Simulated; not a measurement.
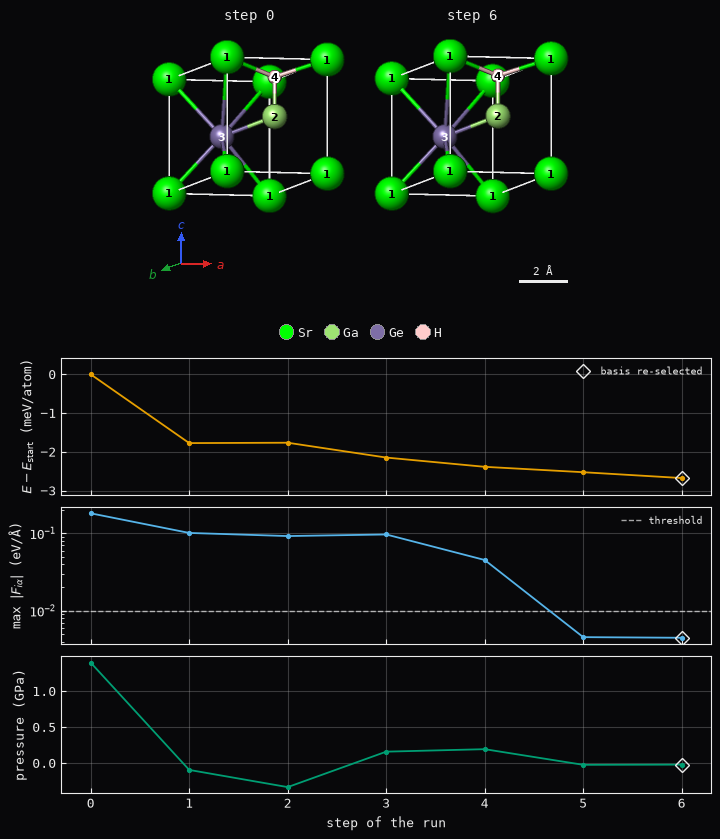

First and last geometry of a relaxation of crystalline SrGaGeH (built on the database_156 type), with the history of the run. Style: ball-and-stick. Shown: the cell of the calculation, from a free direction.

Case: structure reported for this formula (P3m1, No. 156).

All numbers below come from DFT PBE, scalar-relativistic, plane waves, PAW.

Input
```yaml
crystal:
  lattice:
    - [4.2221017938, 0.0, 0.0]
    - [-2.1110508969, 3.6564474108, 0.0]
    - [0.0, 0.0, 4.9691]
  atoms:
    - { symbol: Sr, position: [0.0, 0.0, 0.0] }
    - { symbol: Ga, position: [0.6666666667, 0.3333333333, 0.5585] }
    - { symbol: Ge, position: [0.3333333333, 0.6666666667, 0.4402] }
    - { symbol: H, position: [0.6666666667, 0.3333333333, 0.9056] }
basis:
  ecutwfc: 420
kpoints:
  mp_grid: { grid: [12, 12, 8] }
hamiltonian:
  xc: pbe
scf:
  occupations: { method: gaussian, width: 0.02 }
output:
  forces: true
  stress: true
  eigenvalues: true
relax:
  adjacent_minimum: "off"
  f_tol: 0.01
  max_steps: 80
  cell: { stress_tol: 0.05 }
```

Launched with:
```bash
dft run input.yaml --threads 1 --pin off --max-ram 2560MiB --backend cpu --events-out ev --progress --plain --runs-dir out
```

**Read the history and describe the run.**

It converged. The atom that moves furthest relative to the cell is H4 (0.020 Å along +c). Largest moves by element: H 0.020 Å, Ge 0.018 Å, Ga 0.002 Å. Sr stays in place. The drawn cell changes as follows: a = b 4.222 → 4.254 Å (+0.8 %), c 4.969 → 5.016 Å (+1.0 %); the volume changes by +2.5 %. Near-neighbour distances that change, for instance: Sr1–Ge3 3.699 → 3.745 Å, Ga2–H4 1.725 → 1.763 Å, Ga2–Ge3 2.508 → 2.531 Å, Sr1–Ge3 (another image) 3.275 → 3.291 Å. The space group stays P3m1 (No. 156). Over 5 accepted moves (6 points after the start) the energy falls by 2.7 meV per atom. The largest force component goes from 0.18 to 0.0045 eV/Å. The pressure goes from 1.40 to −0.02 GPa. The SCF was repeated once at an unchanged geometry on a basis and grid sized afresh for the cell, which shifted the energy by 0.2 meV per atom at most. The run took 3.3 min on 1 thread of Arm Neoverse V1, on a shared host, peak memory 0.54 GiB.
